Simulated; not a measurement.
# Calculations on MnPd

Part 1: Relaxation

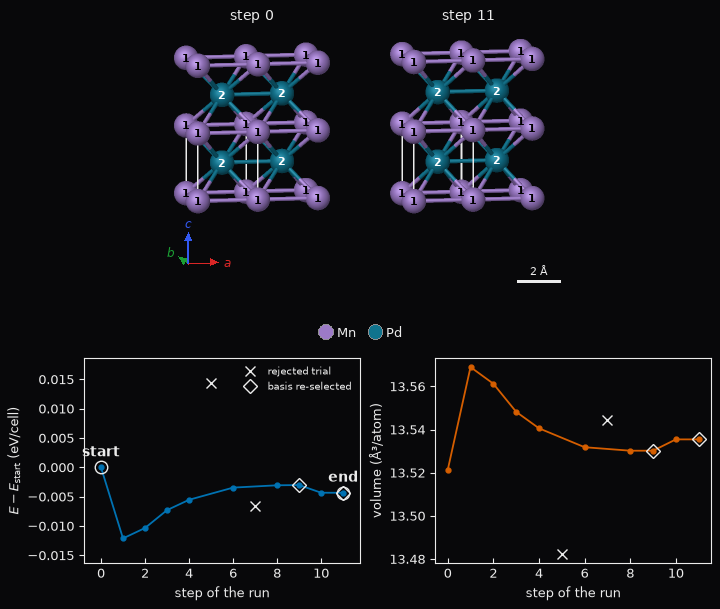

First and last geometry of a relaxation of crystalline MnPd (set up in P4/mmm), with the history of the run. A ball-and-stick model of the cell of the calculation, repeated 2 × 1 × 2 with one cell outlined, seen slightly off an axis.

Case: relaxed at 20 GPa.

These are results of DFT PBE, scalar-relativistic, plane waves, PAW, not measurements.

Input file:
```yaml
crystal:
  lattice:
    - [2.8918675241, 0.0, 0.0]
    - [0.0, 2.8918675241, 0.0]
    - [0.0, 0.0, 3.2336288159]
  atoms:
    - { symbol: Mn, position: [0.0, 0.0, 0.0], spin: 4.24 }
    - { symbol: Pd, position: [0.5, 0.5, 0.5], spin: 0.43 }
basis:
  ecutwfc: 420
kpoints:
  mp_grid: { grid: [14, 14, 12] }
hamiltonian:
  xc: pbe
scf:
  occupations: { method: gaussian, width: 0.1 }
output:
  forces: true
  stress: true
  eigenvalues: true
  populations: true
magnetization:
  spin_polarized: true
relax:
  adjacent_minimum: "off"
  f_tol: 0.008
  max_steps: 50
  cell: { stress_tol: 0.08, p_target: 20.0 }
```

**Read the history and describe the run.**

It converged. The energy falls by 4.3 meV per cell of the calculation in 7 accepted moves (11 points after the start). With the target pressure of 20 GPa, the enthalpy E + pV changes by −0.8 meV per cell of the calculation. All forces vanish by symmetry, so only the cell relaxes. Pressure: 20.59 GPa at the start and 20.00 GPa at the end. The line search rejected the trial steps at points 5, 7 of the run, counted from 0. At 2 points the geometry stayed and the basis and grid were re-selected for the new cell (energy shift of less than 0.05 meV per cell of the calculation at most each time). No atom moves by more than 0.005 Å relative to the cell. Cell: a = b 2.892 → 2.854 Å (−1.3 %), c 3.234 → 3.324 Å (+2.8 %). Volume +0.1 %. Among the contacts that change: Mn1–Mn1 2.892 → 2.854 Å, Pd2–Pd2 2.892 → 2.854 Å, Mn1–Pd2 2.607 → 2.614 Å. The space group stays P4/mmm (No. 123). The run took of the order of 3 core-minutes on a shared host.

Part 2: Relaxation

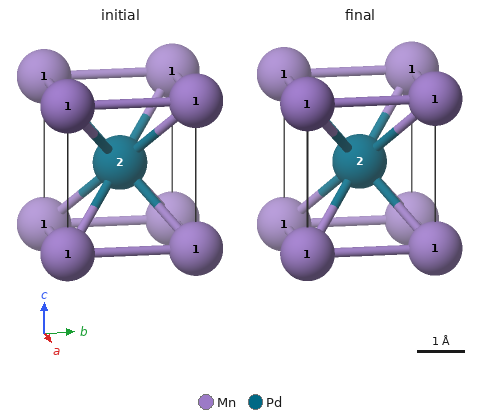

The structure of crystalline MnPd (set up in P4/mmm) before (left) and after (right) a relaxation, at one scale.

The picture is a ball-and-stick view of the cell of the calculation, seen slightly off an axis.

Case: relaxed at 40 GPa.

The calculation used an electronic-structure code, DFT PBE, scalar-relativistic, plane waves, PAW.

The input:
```yaml
crystal:
  lattice:
    - [2.7785423191, 0.0, 0.0]
    - [0.0, 2.7785423191, 0.0]
    - [0.0, 0.0, 3.2368711861]
  atoms:
    - { symbol: Mn, position: [0.0, 0.0, 0.0], spin: 4.13 }
    - { symbol: Pd, position: [0.5, 0.5, 0.5], spin: 0.46 }
basis:
  ecutwfc: 420
kpoints:
  mp_grid: { grid: [16, 16, 14] }
hamiltonian:
  xc: pbe
scf:
  occupations: { method: gaussian, width: 0.1 }
output:
  forces: true
  stress: true
  eigenvalues: true
  populations: true
magnetization:
  spin_polarized: true
relax:
  adjacent_minimum: "off"
  f_tol: 0.008
  max_steps: 50
  cell: { stress_tol: 0.08, p_target: 40.0 }
```

Question: Summarise the run.

Answer: The atoms keep their places relative to the cell (all moves are under 0.005 Å). The volume changes by +0.3 %, with a = b 2.779 → 2.764 Å (−0.5 %), c 3.237 → 3.281 Å (+1.4 %). Near-neighbour distances that change, for instance: Mn1–Mn1 2.779 → 2.764 Å, Pd2–Pd2 2.779 → 2.764 Å, Mn1–Pd2 2.545 → 2.552 Å. The space group stays P4/mmm (No. 123). After 3 accepted moves (4 points after the start) the energy has fallen by 20.2 meV per cell of the calculation. With the target pressure of 40 GPa, the enthalpy E + pV changes by −1.3 meV per cell of the calculation. All forces vanish by symmetry, so only the cell relaxes. Pressure: 41.17 GPa at the start and 39.98 GPa at the end. At 1 point the geometry stayed and the basis and grid were re-selected for the new cell (energy shift of less than 0.05 meV per cell of the calculation at most each time). The run took about 2 core-minutes on a shared host.

Part 3: Series

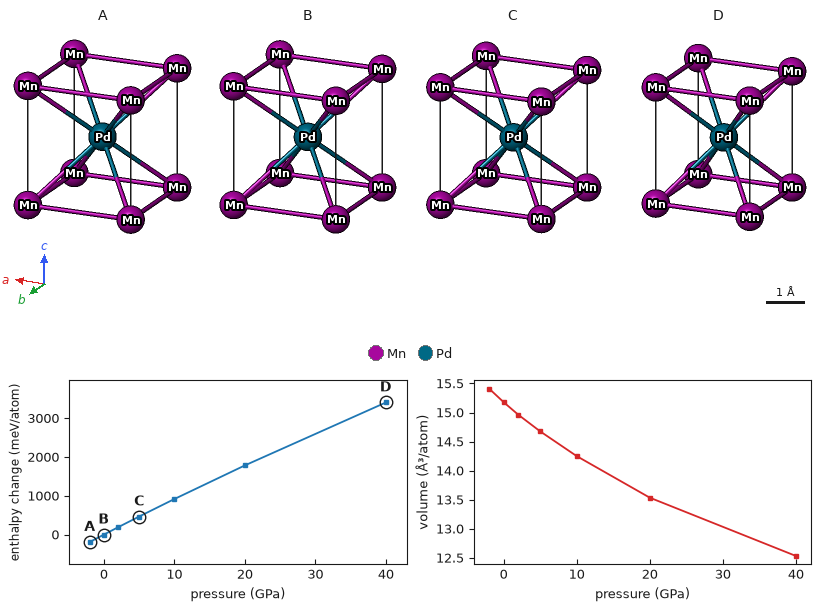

Members of a series of calculations on solid MnPd (set up in P4/mmm), marked on the first curve. Style: ball-and-stick. Shown: the cell of the calculation, from a free direction.

Computed with DFT PBE, scalar-relativistic, plane waves, PAW. Settings: plane-wave cutoff 420 eV; occupations gaussian; smearing width 0.1 eV; collinear spin. The k-mesh is chosen for each cell (14×14×12, 16×16×14).

### How does the crystal respond to pressure?

The structure is relaxed at several pressures. A (pressure −2.0 GPa): enthalpy change −191 meV/atom, volume 15.41 Å³ per atom. B (pressure 0.0 GPa): enthalpy change 0.0 meV/atom, volume 15.18 Å³ per atom. C (pressure 5.0 GPa): enthalpy change 465 meV/atom, volume 14.68 Å³ per atom. D (pressure 40.0 GPa): enthalpy change 3406 meV/atom, volume 12.53 Å³ per atom. The rest compares A with D. The drawn cell changes as follows: a = b 3.027 → 2.764 Å (−8.7 %), c 3.365 → 3.281 Å (−2.5 %); the volume changes by −18.7 %. Among the bonded contacts that change: Mn–Mn 3.027 → 2.764 Å, Pd–Pd 3.027 → 2.764 Å, Mn–Pd 2.722 → 2.552 Å.

Hardware for the timed runs behind this: one thread of Arm Neoverse V1 (where recorded). Some machines were shared with other jobs. The program was a development build.
